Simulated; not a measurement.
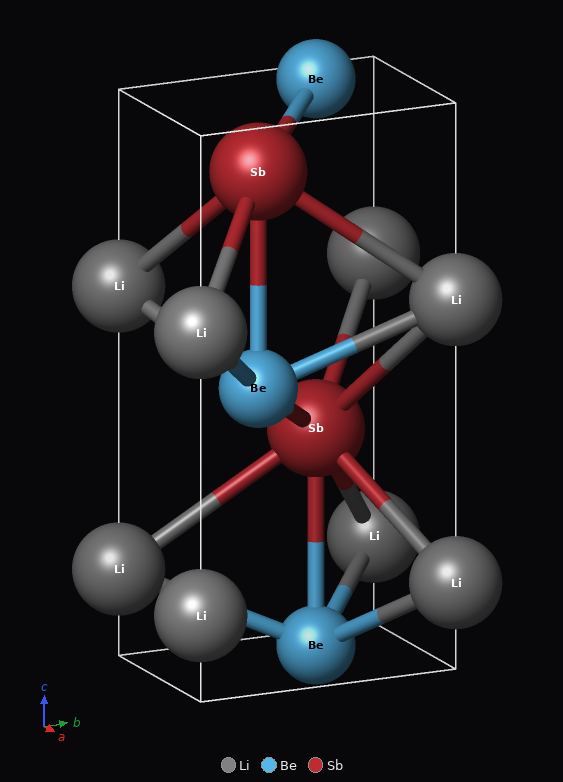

A ball-and-stick picture of a crystal structure, seen slightly off an axis. Lines trace the edges of the conventional unit cell.

LiBeSb, space group P6_3mc (No. 186), a = 4.165 Å, b = 4.165 Å, c = 6.771 Å, α = 90.00°, β = 90.00°, γ = 120.00°. The structure comes from a structure as deposited in the Crystallography Open Database. Earlier steps of the study may have refined or changed the cell and positions. It was run through an electronic-structure code as a DFT input.

This one geometry was computed with an electronic-structure code (DFT, plane waves, PAW) at four levels of theory: PBEsol, PBE with spin-orbit coupling, PBE and r2SCAN.

> Which level gives the highest pressure at this volume, and what does that say about its equilibrium volume?

Highest: PBE with spin-orbit coupling (0.0 GPa), PBE (0.0 GPa) and r2SCAN (-0.1 GPa), which points to the largest equilibrium volume. Lowest, with the smallest volume: PBEsol (-1.6 GPa). Levels within 0.5 GPa of each other can't be told apart.

> How does the band gap change with the level of theory?

PBE with spin-orbit coupling: a gap of 0.70 eV, indirect; PBEsol: a gap of 0.88 eV, indirect; PBE: a gap of 0.89 eV, indirect; r2SCAN: a gap of 1.15 eV, indirect.

> Collect the results in a table.

| level | cutoff (eV) | k-mesh of the run's cell | gap (eV) | pressure (GPa) |
| --- | --- | --- | --- | --- |
| PBEsol | 420 | 9×9×4 | 0.88 | -1.6 |
| PBE with spin-orbit coupling | 420 | 9×9×4 | 0.70 | 0.0 |
| PBE | 420 | 9×9×4 | 0.89 | 0.0 |
| r2SCAN | 500 | 9×9×4 | 1.15 | -0.1 |

Gaps are taken on the k-mesh, the band path or extra points of each run.

Wall times with 6 atoms in the input: PBE single point with spin-orbit coupling, 69 s; PBEsol single point, 72 s; PBE single point, 75 s; r2SCAN single point, 1.7 min. They ran on one thread of Intel Xeon 6975P-C (Granite Rapids). Launch command: `dft run input.yaml --threads 1 --pin off --max-ram 2560MiB --backend cpu --events-out ev --progress --plain --runs-dir out`. This isn't a like-for-like benchmark. The hosts were shared with other jobs. The program was a development build.
